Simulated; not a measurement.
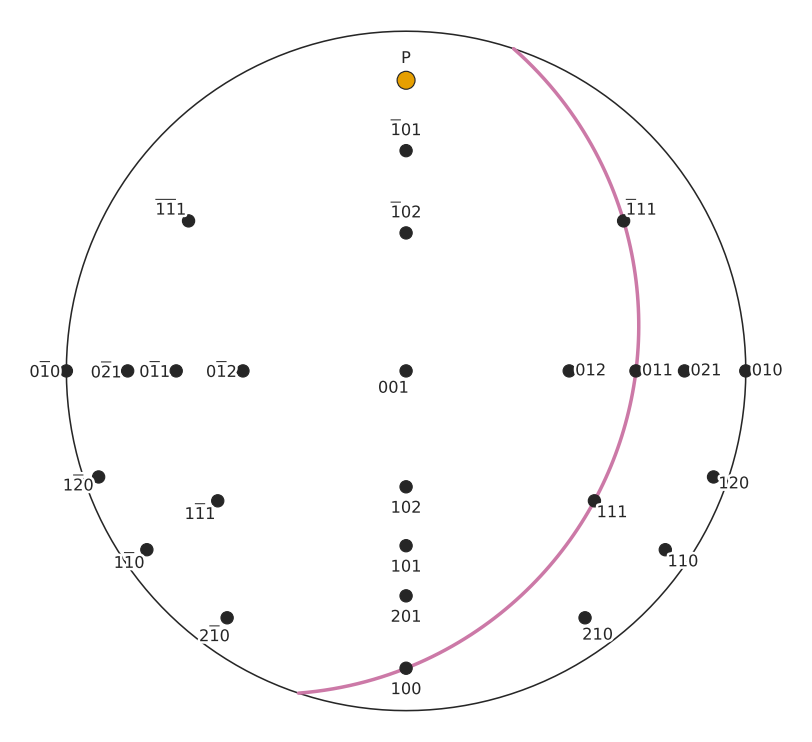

For ZrSe3, the geometry relaxed with the program, DFT, r2SCAN+rVV10, plane waves, PAW: stereographic projection of plane normals (upper hemisphere) centred on (0 0 1). All values are computed from the atomic coordinates in the standard setting (tolerance 0.002 Å).

a = 5.457 Å, b = 3.764 Å, c = 9.480 Å, α = 90.00°, β = 97.62°, γ = 90.00°.

**Index the pole marked P.**

P is (−2 0 1), 81.1° from the centre.

**Which zone does the coloured great circle trace?**

The zone [0 1 −1]: its poles satisfy k − l = 0.

**What is the angle between the normals of (2 1 0) and (1 0 1), and what are their d_hkl = 1/|g|?**

44.1°; d = 2.196 Å and 4.440 Å.

The r2SCAN+rVV10 relaxation behind this (8 atoms in its input) took 3.6 min of wall time on 2 threads of AMD EPYC 7R13 (Zen 3), with a peak memory of 1.5 GiB. The host was shared with other jobs. The program was a development build.
